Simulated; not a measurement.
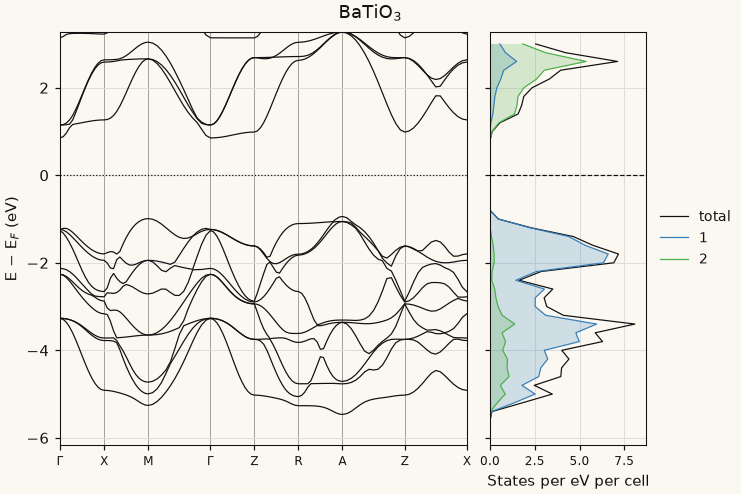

Band structure and density of states. Energies are counted from the Fermi level. The path runs straight from each named point to the next. The partial curves are projected on Löwdin-orthogonalised atomic shells.

Calculation on BaTiO₃, space group P4mm, 5 atoms in the cell.

Method: DFT, PBEsol, PAW with the program's default frozen-core files, scalar-relativistic, no spin polarisation, 7×7×7 k mesh, 420 eV cutoff, Fermi-Dirac smearing of 0.08 eV.

Assign each number in the legend. The candidates: O, Ti.

Answer. 1 is O; 2 is Ti.

Is there a gap? Give its size, its kind and where the band edges lie.

Answer. The bands leave a gap. The gap along this path is 1.79 eV and indirect, from the valence-band top at A to the conduction-band bottom at Γ; the smallest direct gap is 2.09 eV, at Γ.

The atoms aren't at rest in this cell (largest force 0.4 eV/Å), so the relaxed material can differ.

The run behind this (5 atoms in its input) took 25 s on 2 threads of Arm Neoverse V2, with a peak memory of 0.48 GiB. The host was shared with other jobs. The program was a development build.
